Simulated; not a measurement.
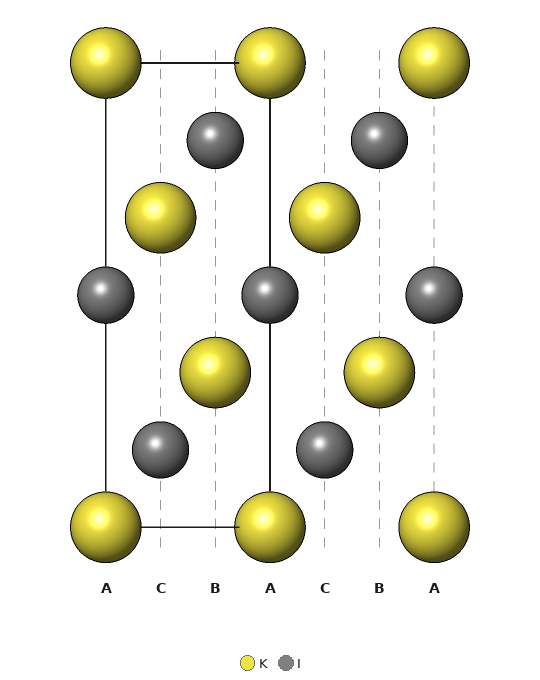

Projection along an edge of the hexagonal mesh, stacking direction [111] upwards. The dashed lines mark the three columns A (0, 0), B (1/3, 2/3) and C (2/3, 1/3). The box is the hexagonal cell of the face-centred cubic lattice. The sequence starts with the first layer at or above the cell's origin.

System KI; source of the atomic positions: coordinates from a relaxation with DFT PBE, scalar-relativistic, plane waves, PAW.

**List the layers of one repeat.**

K(A) – I(C) – K(B) – I(A) – K(C) – I(B) (six layers in 12.43 Å).

**How are the I layers alone stacked?**

I layers alone: CAB, the cubic close-packed type.

**Which positions between or in the I layers do the other atoms fill?**

K: three octahedral sites, counted in one hexagonal cell.

Time and hardware: the PBE cell relaxation behind this (2 atoms in its input) took 3.9 s of wall time on one thread of Intel Xeon 6975P-C (Granite Rapids), with a peak memory of 0.41 GiB. The host was shared, and the program was a development build.
